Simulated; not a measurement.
Start from this file.

```cif
data_structure
_symmetry_space_group_name_H-M 'P 1'
_symmetry_Int_Tables_number 1
_cell_length_a 3.5600
_cell_length_b 3.5600
_cell_length_c 3.5600
_cell_angle_alpha 90.000
_cell_angle_beta 90.000
_cell_angle_gamma 90.000
_cell_volume 45.12
loop_
_atom_site_label
_atom_site_type_symbol
_atom_site_fract_x
_atom_site_fract_y
_atom_site_fract_z
_atom_site_occupancy
Y1 Y 0.00000 0.00000 0.00000 1
Zn1 Zn 0.50000 0.50000 0.50000 1
```

**Characterise the structure given above.**

Chemical formula YZn. Symmetry: Pm-3m (No. 221), primitive cubic lattice. Among the common structure types it is caesium chloride (CsCl, B2) type. The cell comprises 1 formula unit: 1 Y, 1 Zn. Y sits among eight Zn in a cubic arrangement at 3.08 Å. Zn bonds to eight Y in a cubic arrangement at 3.08 Å. The bonds build a three-dimensional framework.

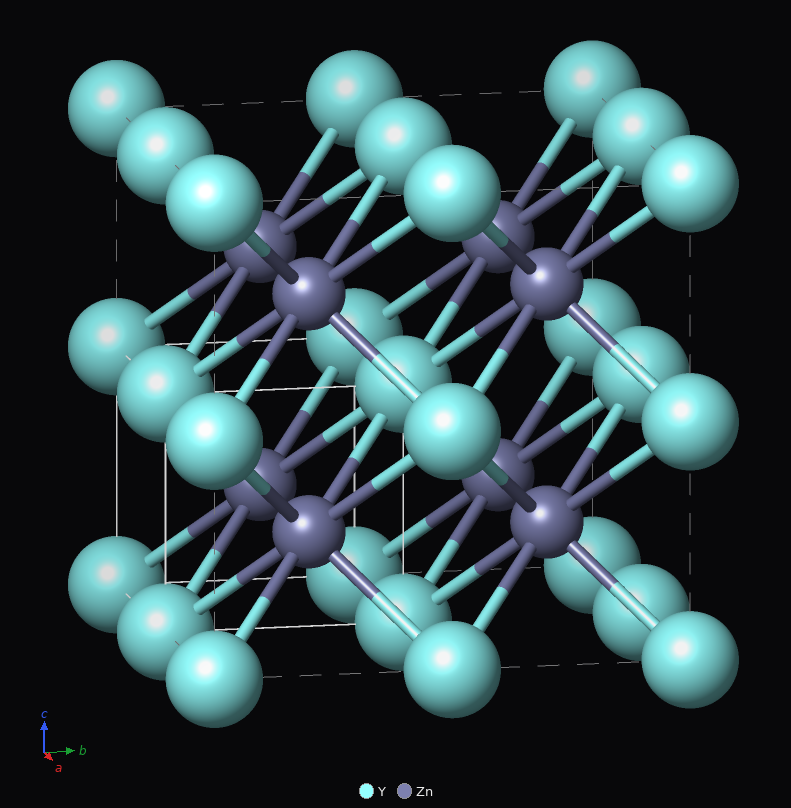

View slightly off an axis, drawn as a ball-and-stick model. Shown are 2×2×2 repeats of the conventional unit cell, one of them outlined in solid lines.

It goes back to a structure as deposited in the Crystallography Open Database. Earlier steps of the study may have refined or changed the cell and positions. The program was used for an electronic-structure calculation on it.

The run behind this (2 atoms in its input) took 1.4 s on one thread of Arm Neoverse V2, with a peak memory of 0.3 GiB. Command: `dft run input.yaml --threads 1 --pin off --max-ram 3072MiB --backend cpu --events-out ev --progress --plain --runs-dir out`. The host was shared with other jobs. The program was a development build.
